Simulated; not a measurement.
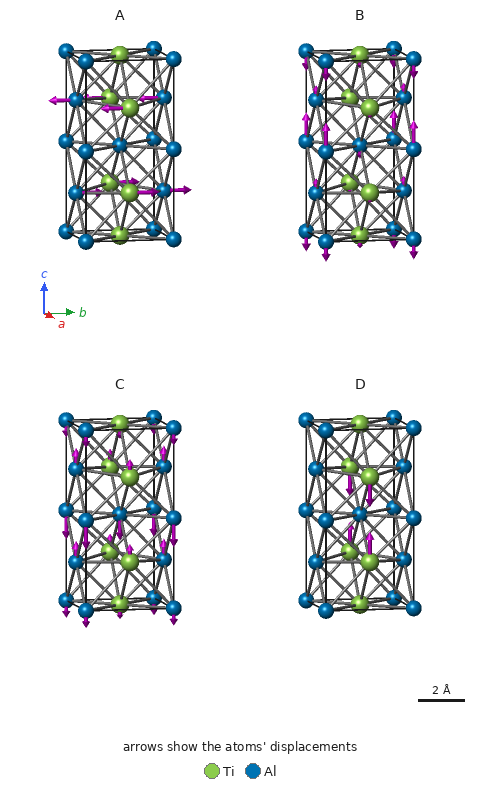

Four optical modes of solid Ti₃Al₅ at the zone centre, in no order. Displacements are drawn as purple arrows; their common scale and sign are arbitrary. A ball-and-stick model of the cell of the calculation, seen slightly off an axis.

The calculation used DFT PBEsol, scalar-relativistic, plane waves, PAW. (plane-wave cutoff 420 eV; k-point mesh 10 × 10 × 6; occupations fermi dirac; smearing width 0.15 eV; no spin polarisation)

The frequencies depend somewhat on the k-mesh and the smearing.

### Order them from the lowest to the highest frequency (imaginary ones first).

A (191 cm⁻¹), D (232 cm⁻¹), B (289 cm⁻¹), C (335 cm⁻¹). A, B₃g: The Ti (1f) and Al (1a) and Al (1c) and Al (1h) atoms stay at rest; all motion is along b; atoms of one kind move against one another, with no net shift of any sublattice; the kinetic energy is shared as Ti 65 %, Al 35 %. D, A_g: The Ti (1f) and Al (1a) and Al (1c) and Al (1h) atoms stay at rest; the Al (2s) atoms hardly move; all motion is along c; atoms of one kind move against one another, with no net shift of their sublattice. B, B₁u: The Al (1c) and Al (2s) sublattices move against the Al (1a) and Al (1h) and Ti (1f) and Ti (2r) sublattices, along c; the kinetic energy is shared as Al 92 %, Ti 8 %. C, B₁u: The Al (1c) and Al (1h) and Al (1a) and Ti (1f) sublattices move against the Al (2s) and Ti (2r) sublattices, along c; the kinetic energy is shared as Al 75 %, Ti 25 %. The crystal is metallic in this run.

Cost: a run of the PBEsol phonon calculation behind this took 4.4 min of wall time on 4 threads of Intel Xeon Platinum 8488C (Sapphire Rapids), with a peak memory of 2.5 GiB. Launch command: `dft run input.yaml --threads 4 --pin off --max-ram 12288MiB --backend cpu --events-out ev --progress --plain --runs-dir out`. The host was shared, so the time is rough. The program was a development build.
